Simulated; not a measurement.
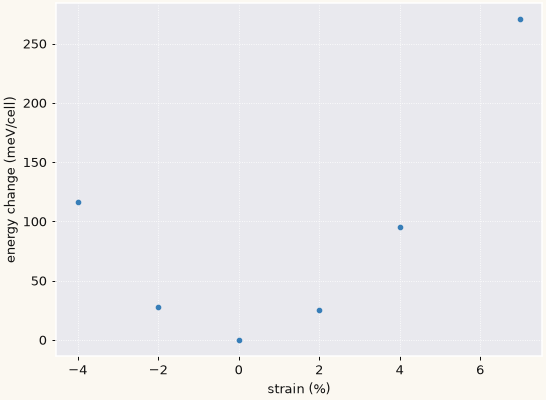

The picture above shows the energy change against strain for SnS₂ (a slab or sheet, periodic in two directions).

Structure:
```xyz
3
Lattice="3.6646 0.0000 0.0000 -1.8323 3.1737 0.0000 0.0000 0.0000 31.9155" Properties=species:S:1:pos:R:3 pbc="T T T"
S     0.0000    0.0000   14.4740
Sn    0.0000    2.1158   15.9578
S     1.8323    1.0579   17.4425
```

Computed with an electronic-structure code: a free-standing sheet under strain in its plane, atoms relaxed at each strain, energy counts from the given unstrained cell, the sheet is isolated along c, plane waves with PAW datasets, Γ-centred k mesh. Level: PBE with D3(BJ), no spin polarisation.

- wave cutoff: 420 eV
- k mesh: 9×9×1
- occupations: Gaussian
- smearing width: 0.02 eV
- boundary: isolated
- strain kind: biaxial

**Is the starting structure at a minimum along this coordinate?**

Yes: the energy rises on both sides of the starting structure, which is therefore a minimum along this path.

Caveats: odd k mesh can miss points on the zone edge; structure snapped to symmetry.

Wall-clock times with 3 atoms in the input: PBE+D3(BJ) cell relaxation, 44 s on 2 threads of Arm Neoverse V1; PBE+D3(BJ) relaxation (5 runs), 40 to 67 s each on one thread (processor not recorded). This isn't a like-for-like benchmark. Some hosts were shared, and the program was a development build.
